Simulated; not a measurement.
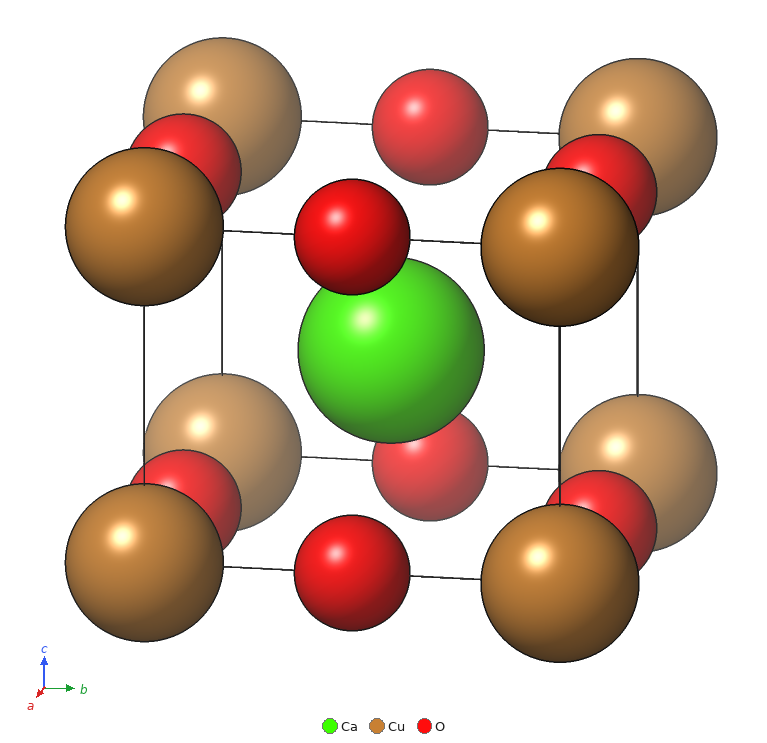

A spheres-only rendering, viewed slightly off an axis. The outline marks the conventional unit cell. Cell: a = 3.959 Å, b = 3.959 Å, c = 3.262 Å, α = 90.00°, β = 90.00°, γ = 90.00°.

What is this?

- The solid is CaCuO₂.
- Its lattice is primitive tetragonal, its space group P4/mmm (No. 123).
- Atoms per cell: 4 (1 Ca, 1 Cu, 2 O).
- Ca is linked to eight O in a distorted cubic arrangement at about 2.6 Å. Cu is surrounded by four O in a square planar arrangement at about 2.0 Å. O sits among four Ca and two Cu in a distorted octahedral arrangement (about 2.6 Å to Ca, 2.0 Å to Cu).

The picture shows an entry, possibly a prediction, of the Crystallography Open Database, scaled to 104.8 % of the listed volume; the geometry isn't optimised. The program was used for an electronic-structure calculation on it.

At this level of theory the cell isn't at rest (stretched, at -10 GPa), so its distances can differ from those at equilibrium, the more so the softer the solid.

Cost: the run behind this (8 atoms in its input) took 76 s on one thread (processor not recorded). The program was a development build.
